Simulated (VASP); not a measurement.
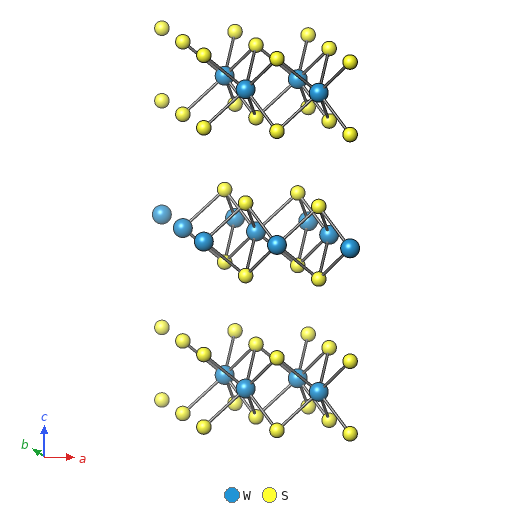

System: WS₂, space group P3m1 (No. 156). The picture shows the slab (repeated in the plane, vacuum cut away).

Input of the run:
```
ALGO = Normal ; EDIFF = 1E-7
ENCUT = 520 ; GGA = PS
ISIF = 2 ; ISMEAR = -1
KPAR = 4 ; LASPH = True
LCHARG = False ; LREAL = False
LWAVE = False ; NBANDS = 49
NELM = 80 ; PREC = Accurate
SIGMA = 0.05
```

Command:
```bash
cat potpaw_PBE.64/W_sv/POTCAR potpaw_PBE.64/S/POTCAR > POTCAR
mpirun -np 4 vasp_std > vasp.out
```

Calculation (VASP 6.6.1): plane-wave DFT, no spin polarisation; energies at scaled volumes of the given cell, shape and fractions fixed, counted from the fit's minimum, third-order Birch-Murnaghan fit. Level: PBEsol.

| setting | value |
| --- | --- |
| k mesh | 10×10×1 |
| occupations | Fermi–Dirac |
| smearing width | 0.05 eV |
| potentials | VASP PAW PBE potentials, recommended |
| wave cutoff | 520 eV |

Predict the energy and pressure against volume. The volume takes the values 26.15, 26.70, 27.26, 27.82, 28.37, 28.93, 29.48 Å³/atom.

A third-order Birch–Murnaghan fit gives V0 = 27.35 Å³/atom, B0 = 109 GPa and B′ = 4.4. The energy is 19.50 meV/atom at volume 26.15 Å³/atom and 49.43 meV/atom at 29.48 Å³/atom; the lowest computed point is at volume 27.26 Å³/atom (0.11 meV/atom), in a single well. The pressure falls from 5.35 GPa at volume 26.15 Å³/atom to −6.98 GPa at 29.48 Å³/atom, and changes sign near 27.34 Å³/atom.

```json
{"volume (Å³/atom)": "26.15", "energy (meV/atom)": "19.50", "pressure (GPa)": "5.35"}
{"volume (Å³/atom)": "26.70", "energy (meV/atom)": "5.43", "pressure (GPa)": "2.70"}
{"volume (Å³/atom)": "27.26", "energy (meV/atom)": "0.11", "pressure (GPa)": "0.32"}
{"volume (Å³/atom)": "27.82", "energy (meV/atom)": "2.60", "pressure (GPa)": "-1.82"}
{"volume (Å³/atom)": "28.37", "energy (meV/atom)": "12.14", "pressure (GPa)": "-3.73"}
{"volume (Å³/atom)": "28.93", "energy (meV/atom)": "27.96", "pressure (GPa)": "-5.45"}
{"volume (Å³/atom)": "29.48", "energy (meV/atom)": "49.43", "pressure (GPa)": "-6.98"}
```

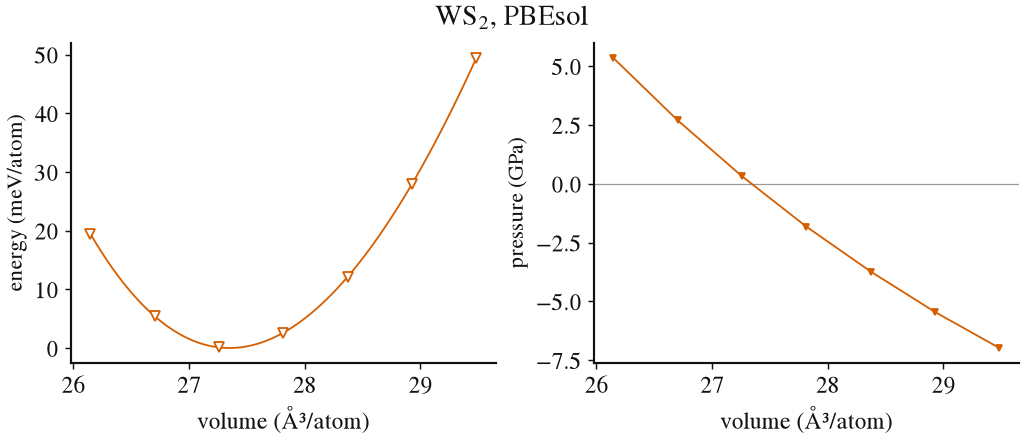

Note: the atomic fractions, and in a volume scan the shape, are frozen while scaling, which makes layered, chain and framework solids too stiff.

Wall time of the runs with 9 atoms in the input: PBEsol single point, 2 min; PBEsol equation of state (7 runs), 1.9 to 14 min each. They ran on 4 MPI ranks of AMD EPYC 7R13 (Zen 3). This isn't a like-for-like benchmark. The hosts were shared, so the times are rough.
